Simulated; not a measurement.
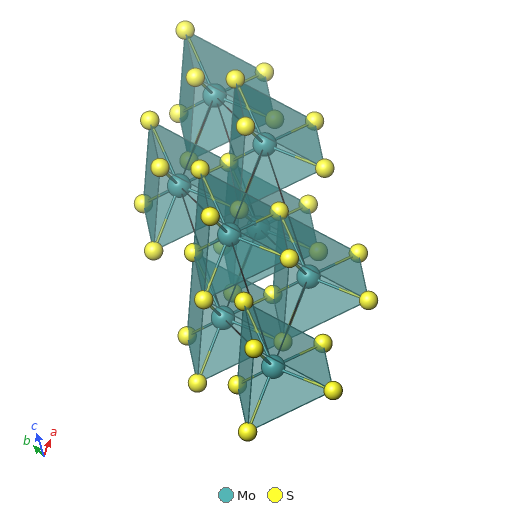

System: MoS₂, space group R3m (No. 160). The picture shows the cell.

Structure:
```yaml
crystal:
  lattice:
    - [1.57647, 0.91018, 5.99653]
    - [-1.57647, 0.91018, 5.99653]
    - [0.00000, -1.82036, 5.99653]
  atoms:
    - { symbol: Mo, position: [0.00002, 0.00002, 0.00002] }
    - { symbol: S, position: [0.75356, 0.75356, 0.75356] }
    - { symbol: S, position: [0.57972, 0.57972, 0.57972] }
```

Computed with an electronic-structure code: all atoms of one element of a crystal moved along a line, all else fixed, by plane-wave density functional theory with PAW datasets, free energies less that of the undisturbed cell; scalar-relativistic. Level: PBE with D3(BJ), no spin polarisation.

```
       setting                                         value
   wave cutoff                                        420 eV
        k mesh                                      12×12×12
   occupations                                      Gaussian
smearing width                                       0.05 eV
       k shift                        (0, 0, 0) (mesh steps)
         start                                       relaxed
 moved element                                            Mo
     direction  (0, -0.7587, 0.6514) (Cartesian unit vector)
```

Describe the result: the energy change and force along the direction (sum over moved atoms) against displacement. The displacement takes the values −0.3000, −0.2250, −0.1500, −0.0750, 0.0000, 0.0750, 0.1500, 0.2250, 0.2625, 0.3000 Å.

The energy rises on both sides of the starting structure, which is therefore the lowest of these points. The energy change is 1.09 eV/cell at displacement −0.3000 Å and 1.15 eV/cell at 0.3000 Å; the lowest computed point is at displacement 0.0000 Å (0.00 eV/cell), in a single well. The force along the direction (sum over moved atoms) falls from 7.1 eV/Å at displacement −0.3000 Å to −7.9 eV/Å at 0.3000 Å, and changes sign near 0.000 Å. The harmonic force constant k (E = k x²/2 near the start) is 24.6 eV/Å².

```tsv
displacement (Å)	energy change (eV/cell)	force along the direction (sum over moved atoms) (eV/Å)
-0.3000	1.09	7.1
-0.2250	0.62	5.4
-0.1500	0.27	3.7
-0.0750	0.07	1.8
0.0000	0.00	0.0
0.0750	0.07	-1.9
0.1500	0.28	-3.8
0.2250	0.64	-5.8
0.2625	0.87	-6.8
0.3000	1.15	-7.9
```

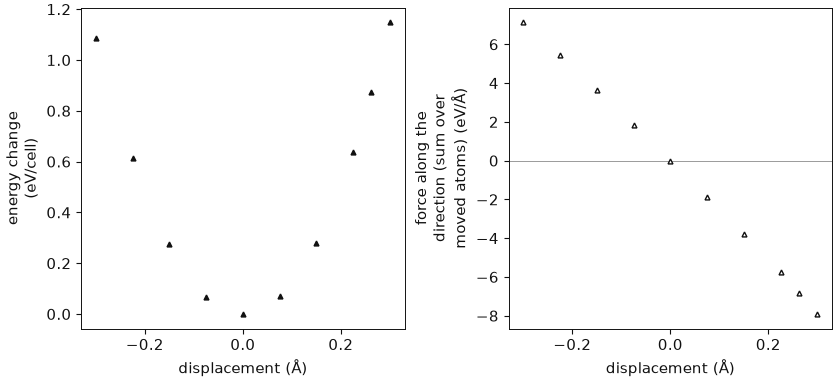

Cost: 10 of the runs behind this (PBE+D3(BJ) single point; inputs of 3 atoms) took 6.6 to 24 s of wall time each (median 16 s), on one thread of Intel Xeon 6975P-C (Granite Rapids). Launch command: `dft run input.yaml --threads 1 --pin off --max-ram 2560MiB --backend cpu --events-out ev --progress --plain --runs-dir out`. The hosts were shared, and the program was a development build.
